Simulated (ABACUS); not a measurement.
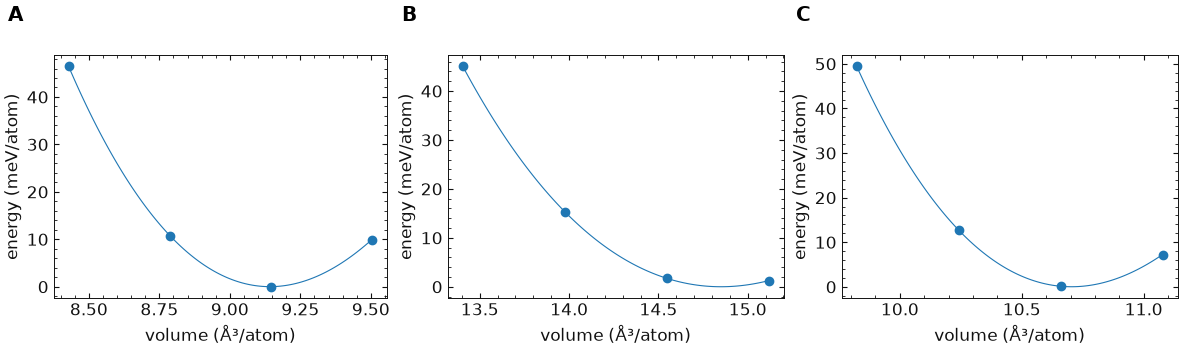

Each panel shows the energy against volume for one of these solids: AlN, P6_3mc (No. 186); BN, P6_3/mmc (No. 194); HPbNO₄, Pmmn (No. 59).

Computed with ABACUS 3.10.1: DFT in plane waves or numerical atomic orbitals with pseudopotentials, no spin polarisation; energies at scaled volumes of the given cell, shape and fractions fixed, counted from the fit's minimum, third-order Birch-Murnaghan fit. Level: PBE.

> Which panel belongs to which solid?

A is BN (energy from 0.00 meV/atom to 46.43 meV/atom, V0 9.142 Å³/atom, B0 236 GPa); B is HPbNO₄ (energy from 1.25 meV/atom to 45.02 meV/atom, V0 14.85 Å³/atom, B0 86 GPa); C is AlN (energy from 0.11 meV/atom to 49.41 meV/atom, V0 10.7 Å³/atom, B0 188 GPa).

For AlN, limits of the calculation: home made orbitals; the atomic fractions, and in a volume scan the shape, are frozen while scaling, which makes layered, chain and framework solids too stiff.

For BN, limits of the calculation: the atomic fractions, and in a volume scan the shape, are frozen while scaling, which makes layered, chain and framework solids too stiff.

For HPbNO₄, limits of the calculation: home made orbitals; spin-orbit coupling left out, heavy elements; the atomic fractions, and in a volume scan the shape, are frozen while scaling, which makes layered, chain and framework solids too stiff.

Time and hardware: 15 timed runs behind this (PBE equation of state; inputs of 4 to 14 atoms) needed 3.4 to 51 s of wall time each (median 12 s), on 4 to 8 MPI ranks of various AMD EPYC and Intel Xeon processors. Launch command of the longest: `OMP_NUM_THREADS=1 mpirun -np 4 abacus > log`. The hosts were shared with other jobs.
